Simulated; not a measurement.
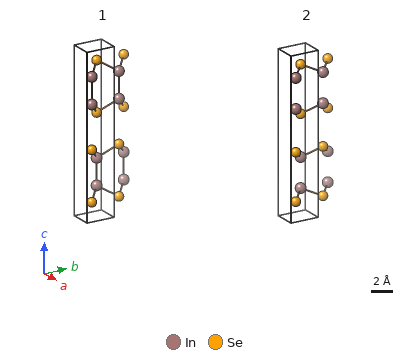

Two geometries of solid InSe (set up in P6_3/mmc) (coarse preliminary run), drawn at one scale. One is the start of a relaxation, the other its converged end. Style: ball-and-stick. Shown: the cell of the calculation, repeated 1 × 2 × 1 with one cell outlined, slightly off an axis.

These are results of an electronic-structure code, DFT r2SCAN, scalar-relativistic, plane waves, PAW, not measurements. Settings: plane-wave cutoff 500 eV; k-point mesh 6 × 6 × 2; occupations gaussian; smearing width 0.1 eV; no spin polarisation; cell and atoms relaxed; force threshold 0.05 eV/Å; at most 80 steps.

> Which one is relaxed?

Structure 1 is the relaxed one. The largest moves relative to the cell, 0.21 Å, are those of In atoms. By element the largest moves are In 0.21 Å, Se 0.10 Å. The volume changes by +2.0 %, with a = b 4.050 → 4.046 Å (−0.1 %), c 16.930 → 17.305 Å (+2.2 %). Near-neighbour distances that change, for instance: In–In 3.149 → 2.798 Å, In–Se 2.517 → 2.653 Å. Bond angles that change, for instance: In–Se–In 107.1° → 99.4°, Se–In–Se 107.1° → 99.4°. The space group stays P6_3/mmc (No. 194). After 4 accepted moves (5 points after the start) the energy has fallen by 212 meV per atom. Largest force component: 2.9 eV/Å at the start, 0.011 eV/Å at the end. Pressure: 5.94 GPa at the start and 0.02 GPa at the end. At 1 point the geometry stayed and the basis and grid were re-selected for the new cell (energy shift of less than 0.05 meV per atom at most each time). Cost: 100 s on 2 threads of Arm Neoverse V2, with other jobs on the host, peak memory 1.1 GiB.

Limits of the set-up: without a dispersion correction the spacing of layers or molecules that only dispersion holds together is unreliable.
